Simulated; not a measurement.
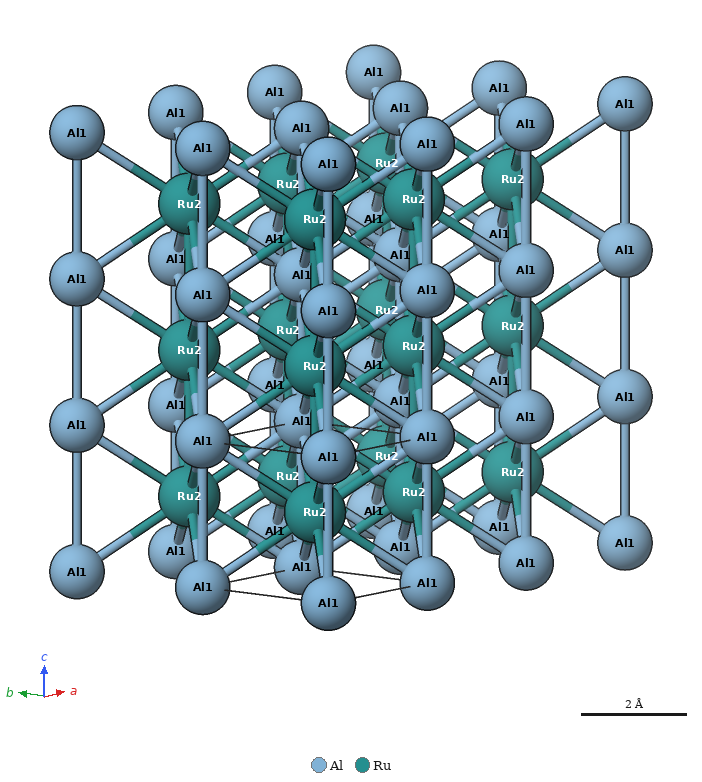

**Figure 1.** The structure as given in the input (ball-and-stick view of the cell of the calculation, repeated 3 × 2 × 3, seen at an oblique angle; atoms are numbered from 1 in the order of the input).

## Two runs on AlRu

System: AlRu (P4/mmm, 2 atoms in the cell).
Method of run 1: DFT PBEsol, scalar-relativistic, plane waves, PAW, no spin polarisation.

The structure derives from an entry of the Crystallography Open Database. Text and figures count atoms from 1; the logs count them from 0 in places.

**The input, run 1**
```yaml
crystal:
  lattice:
    - [3.06639, 0.0, 0.0]
    - [0.0, 3.06639, 0.0]
    - [0.0, 0.0, 2.84202]
  atoms:
    - { symbol: Al, position: [0.0, 0.0, 0.0] }
    - { symbol: Ru, position: [0.5, 0.5, 0.5] }
basis:
  ecutwfc: 420
kpoints:
  mp_grid: { grid: [16, 16, 16] }
hamiltonian:
  xc: pbesol
scf:
  occupations: { method: gaussian, width: 0.15 }
output:
  forces: true
  stress: true
  eigenvalues: true
```

Launched with:
```bash
dft run input.yaml --threads 1 --pin off --max-ram 2560MiB --backend cpu --events-out ev --progress --plain --runs-dir out
```

Hardware: 1 thread of Intel Xeon @ 2.70GHz, 189 GiB of memory available, shared host.

**Output, shortened to warnings, some set-up lines, iterations and results (run 1)**
```
Basis set: ecut = 420 eV, 521 PW (Γ), exchange–correlation on 48×48×40 points (8 copies of the dense FFT grid, shifted against one another)
Symmetry: 16 space group operations
k-points: 405 of 4096
Initial density: superposition of atomic densities (neutral atoms: chi_scale 0, normalization atom), corrected by the library's trained network
[...]
SCF iter   1: F=—  HF=-6342.258060 eV  |F-HF|=—  |Δ(HF+E_count)|=         —  Δρ=9.12e-3  dr2=2.44e-2  ethr=1.77e-3  ⟨swp⟩=5.0  Hψ=28300  notcnv=0
SCF iter   2: F=—  HF=-6342.254583 eV  |F-HF|=—  |Δ(HF+E_count)|=   3.48e-3  Δρ=5.08e-3  dr2=8.71e-3  ethr=1.28e-4  ⟨swp⟩=1.1  Hψ=8938  notcnv=0
SCF iter   3: F=—  HF=-6342.252684 eV  |F-HF|=—  |Δ(HF+E_count)|=   1.90e-3  Δρ=4.99e-4  dr2=6.12e-5  ethr=4.59e-5  ⟨swp⟩=2.4  Hψ=8183  notcnv=0
SCF iter   4: F=—  HF=-6342.252680 eV  |F-HF|=—  |Δ(HF+E_count)|=   3.96e-6  Δρ=1.09e-4  dr2=2.10e-6  ethr=3.22e-7  ⟨swp⟩=2.0  Hψ=8470  notcnv=0
SCF iter   5: F=—  HF=-6342.252680 eV  |F-HF|=—  |Δ(HF+E_count)|=   1.21e-7  Δρ=2.26e-5  dr2=1.11e-7  ethr=1.10e-8  ⟨swp⟩=2.4  Hψ=9282  notcnv=0
SCF iter   6: F=-6342.252680 eV  HF=-6342.252680 eV  |F-HF|=3.44e-10  |Δ(HF+E_count)|=   3.41e-8  Δρ=2.19e-6  dr2=5.38e-10  ethr=5.26e-10  ⟨swp⟩=4.7  Hψ=18639  notcnv=0
SCF 1 converged in 6 iterations: F = -6342.252680 eV  dr2 = 5.38e-10
SCF converged after 6 iterations
Free energy (F): -6342.252680 eV
Harris-Foulkes:  -6342.252680 eV  (|F-HF|=3.44e-10)
Internal energy: -6342.234816 eV  (E = F + TS)
E sigma→0 (E₀):  -6342.243748 eV
Entropy (-TS):   -0.017864 eV (-8.932 meV/atom)
Fermi energy:    16.087581 eV
--- Per-component energies (eV) ---
  E_band       = -121.031548
  E_kinetic    = 543.187721
  E_local      = -1802.052249  (includes V_loc(G=0)·N_el)
  E_nonlocal   = 356.596340
  E_hartree    = 639.575027
  E_xc         = -230.732188
  E_vxc        = -270.251545  (∫ρ·V_xc dr)
  E_paw        = -3855.365476  (= ΣΔE_a)
  E_vpaw       = -227.662319  (= ΣTr[D̂ρ^β])
  E_aug_tail   = -0.000188  (compensation charges beyond the density's cutoff)
  E_ewald      = -1993.716237
  E_core_change = 0.272435  (= ΣΔE_core)
  E_smearing   = -0.017864  (= −TS)
  E_closure    = -0.000000  (closes the sum)
  Σ components = -6342.252680   (vs F -6342.252680, Δ=0.00e0)
--- Forces (eV/Å), atoms counted from 1 ---
  atom   1  Al     0.00000000     0.00000000     0.00000000
  atom   2  Ru     0.00000000     0.00000000     0.00000000
  max |Σ_I F_I| component: 5.68e-29 eV/Å
--- Stress (GPa, compression-positive) ---
       -6.906254       0.000000       0.000000
        0.000000      -6.906254       0.000000
        0.000000       0.000000       7.335497
  P = ⅓ Tr σ = -2.1590 GPa (-21.590 kbar)
```

The input of run 2 differs as follows (lines with − go, lines with + come):
```diff
-  mp_grid: { grid: [16, 16, 16] }
+  mp_grid: { grid: [16, 15, 17] }
+  max_iter: 80
```

What does this change do to the results?

The free energy of run 2 is 0.04 meV per atom higher, which comes mainly from the change of mesh; a solver setting shouldn't move a converged energy. The number of SCF iterations is the same. The irreducible k-points go from 405 to 648. On the same kind of shared host run 2 took about 2.1 times as long.

**Output, shortened to warnings, some set-up lines, iterations and results (run 2)**
```
Warning: crystal.symmetry: narrowed to the stabiliser of the k-point mesh — unitary ops 16 → 8; excluded 8 operations that carry a point of the 16×15×17 mesh (shift [0, 0, 0]) off the mesh (the run samples exactly the mesh kpoints.mp_grid names, as under crystal.symmetry.detect: false, and its converged state has the mesh's symmetry, not the crystal's; ε∞, the Born charges and the force constants …
Basis set: ecut = 420 eV, 521 PW (Γ), exchange–correlation on 48×48×40 points (8 copies of the dense FFT grid, shifted against one another)
Symmetry: 8 space group operations
k-points: 648 of 4080
Initial density: superposition of atomic densities (neutral atoms: chi_scale 0, normalization atom), corrected by the library's trained network
[...]
SCF iter   1: F=—  HF=-6342.258016 eV  |F-HF|=—  |Δ(HF+E_count)|=         —  Δρ=9.13e-3  dr2=2.46e-2  ethr=1.77e-3  ⟨swp⟩=5.0  Hψ=44907  notcnv=0
SCF iter   2: F=—  HF=-6342.254526 eV  |F-HF|=—  |Δ(HF+E_count)|=   3.49e-3  Δρ=5.10e-3  dr2=8.77e-3  ethr=1.29e-4  ⟨swp⟩=1.1  Hψ=14295  notcnv=0
SCF iter   3: F=—  HF=-6342.252612 eV  |F-HF|=—  |Δ(HF+E_count)|=   1.91e-3  Δρ=4.98e-4  dr2=6.02e-5  ethr=4.62e-5  ⟨swp⟩=2.4  Hψ=13231  notcnv=0
SCF iter   4: F=—  HF=-6342.252610 eV  |F-HF|=—  |Δ(HF+E_count)|=   2.37e-6  Δρ=1.13e-4  dr2=2.45e-6  ethr=3.17e-7  ⟨swp⟩=2.0  Hψ=13658  notcnv=0
SCF iter   5: F=—  HF=-6342.252610 eV  |F-HF|=—  |Δ(HF+E_count)|=   1.83e-7  Δρ=2.93e-5  dr2=1.74e-7  ethr=1.29e-8  ⟨swp⟩=2.5  Hψ=14974  notcnv=0
SCF iter   6: F=-6342.252610 eV  HF=-6342.252610 eV  |F-HF|=4.99e-10  |Δ(HF+E_count)|=   5.71e-8  Δρ=2.79e-6  dr2=7.93e-10  ethr=5.26e-10  ⟨swp⟩=4.6  Hψ=31812  notcnv=0
SCF 1 converged in 6 iterations: F = -6342.252610 eV  dr2 = 7.93e-10
SCF converged after 6 iterations
Free energy (F): -6342.252610 eV
Harris-Foulkes:  -6342.252610 eV  (|F-HF|=4.99e-10)
Internal energy: -6342.234995 eV  (E = F + TS)
E sigma→0 (E₀):  -6342.243802 eV
Entropy (-TS):   -0.017615 eV (-8.807 meV/atom)
Fermi energy:    16.085485 eV
--- Per-component energies (eV) ---
  E_band       = -121.044774
  E_kinetic    = 543.180648
  E_local      = -1802.030122  (includes V_loc(G=0)·N_el)
  E_nonlocal   = 356.593001
  E_hartree    = 639.560243
  E_xc         = -230.731170
  E_vxc        = -270.250192  (∫ρ·V_xc dr)
  E_paw        = -3855.363605  (= ΣΔE_a)
  E_vpaw       = -227.659042  (= ΣTr[D̂ρ^β])
  E_aug_tail   = -0.000188  (compensation charges beyond the density's cutoff)
  E_ewald      = -1993.716237
  E_core_change = 0.272435  (= ΣΔE_core)
  E_smearing   = -0.017615  (= −TS)
  E_closure    = -0.000000  (closes the sum)
  Σ components = -6342.252610   (vs F -6342.252610, Δ=0.00e0)
--- Forces (eV/Å), atoms counted from 1 ---
  atom   1  Al     0.00000000     0.00000000     0.00000000
  atom   2  Ru    -0.00000000     0.00000000     0.00000000
  max |Σ_I F_I| component: 1.26e-29 eV/Å
--- Stress (GPa, compression-positive) ---
       -6.888657       0.000000       0.000000
        0.000000      -6.992084       0.000000
        0.000000       0.000000       7.404142
  P = ⅓ Tr σ = -2.1589 GPa (-21.589 kbar)
```

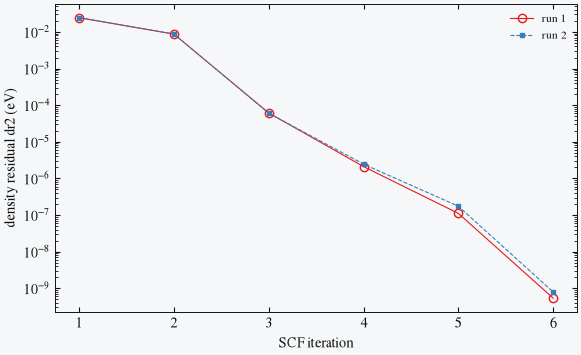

**Figure 2.** Convergence of the two runs: density residual dr2 against the SCF iteration. Run 1 takes 6 iterations in all, and run 2 takes 6.

**The two runs side by side**

```csv
quantity,run 1,run 2
outcome,converged,converged
free energy per atom (eV),−3171.1263,−3171.1263
"energy per atom, smearing taken to zero (eV)",−3171.1219,−3171.1219
gap on the mesh (eV),0.00,0.00
pressure (GPa),−2.16,−2.16
largest force (eV/Å),0.000,0.000
SCF iterations,6,6
irreducible k-points,405,648
plane waves at Γ,521,521
wall time (shared host),6.6 s,14 s
```

For run 2: This input holds a deliberate fault: a mesh that breaks the symmetry (`kpoints.mp_grid.grid`). It hardly changed the energy here: the run converged to that of the sound run within 1 meV per atom. Warnings: the k-point mesh lowers the symmetry that the run can use.
